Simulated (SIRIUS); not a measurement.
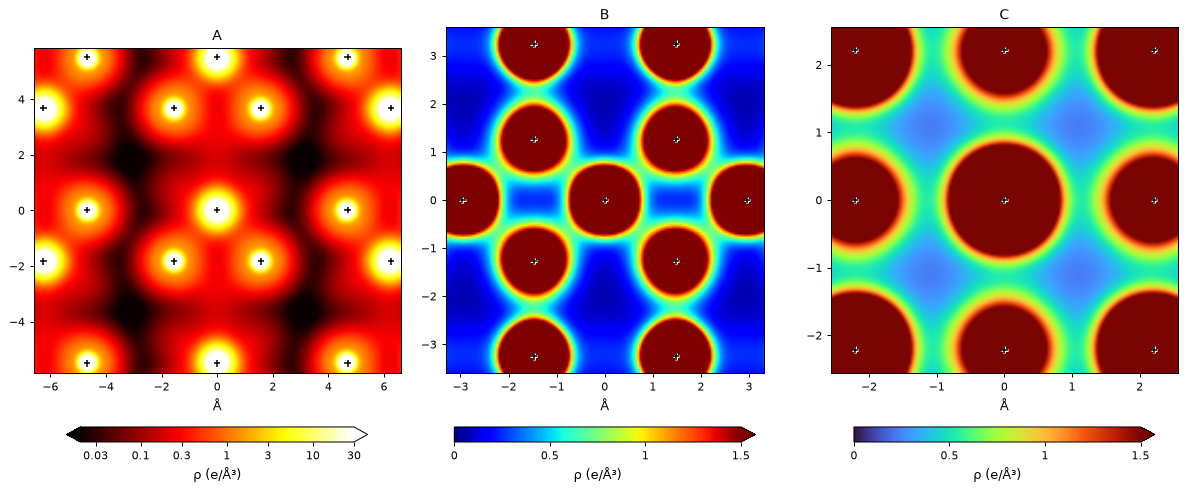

The total electron density of 3 systems, each on a plane through atoms (crosses mark nuclei in the plane).

These are results of Kohn-Sham DFT of a periodic cell, PBEsol, all-electron FP-LAPW (SIRIUS), not measurements.

System 1: TiO2, the (110) plane of the conventional cell. Space group P4₂/mnm; a cell that goes back to a database of computed crystals (as listed there, or changed since), not necessarily the ambient phase.

```xyz
6
Lattice="4.5998 0.0000 0.0000 0.0000 4.5998 0.0000 0.0000 0.0000 2.9592" Properties=species:S:1:pos:R:3 pbc="T T T"
Ti    0.0000    0.0000    1.4796
Ti    2.2999    2.2999    0.0000
O     1.3998    1.3998    1.4796
O     0.9001    3.6997    0.0000
O     3.6997    0.9001    0.0000
O     3.2000    3.2000    1.4796
```

System 2: TaN, the (010) plane of the conventional cell. Space group Fm-3m; a cell that goes back to a database of computed crystals (as listed there, or changed since), not necessarily the ambient phase.

```
Ta N
1.0
     4.42265    0.00000    0.00000
     0.00000    4.42265    0.00000
     0.00000    0.00000    4.42265
Ta N
4 4
Direct
  0.50000 0.00000 0.00000
  0.00000 0.50000 0.00000
  0.00000 0.00000 0.50000
  0.50000 0.50000 0.50000
  0.00000 0.00000 0.00000
  0.50000 0.50000 0.00000
  0.50000 0.00000 0.50000
  0.00000 0.50000 0.50000
```

System 3: WS2, the (110) plane of the conventional cell. Space group P6₃/mmc.

```cif
data_structure
_symmetry_space_group_name_H-M 'P 1'
_symmetry_Int_Tables_number 1
_cell_length_a 3.1800
_cell_length_b 3.1800
_cell_length_c 12.5000
_cell_angle_alpha 90.000
_cell_angle_beta 90.000
_cell_angle_gamma 120.000
_cell_volume 109.47
loop_
_atom_site_label
_atom_site_type_symbol
_atom_site_fract_x
_atom_site_fract_y
_atom_site_fract_z
_atom_site_occupancy
W1 W 0.66667 0.33333 0.75000 1
W2 W 0.33333 0.66667 0.25000 1
S1 S 0.66667 0.33333 0.37500 1
S2 S 0.33333 0.66667 0.87500 1
S3 S 0.66667 0.33333 0.12500 1
S4 S 0.33333 0.66667 0.62500 1
```

Which map belongs to which system?

Answer. Panel A is system 3, WS2: the plane holds W and S. W–S (2.41 Å): ρ is about 0.63 e/Å³ halfway. Panel B is system 1, TiO2: the plane holds Ti and O. Ti–O (1.95 Å): ρ is about 0.73 e/Å³ halfway. Panel C is system 2, TaN: the plane holds Ta and N. Ta–N (2.21 Å): ρ is about 0.55 e/Å³ halfway.

Run times: 3 timed runs behind this (PBEsol single point; inputs of 2 to 6 atoms) needed 90 s to 19 min of wall time each, on one thread of Intel Xeon 6975P-C (Granite Rapids) or Intel Xeon at 2.5 GHz (Skylake/Cascade Lake). The hosts were shared, so the times are rough.
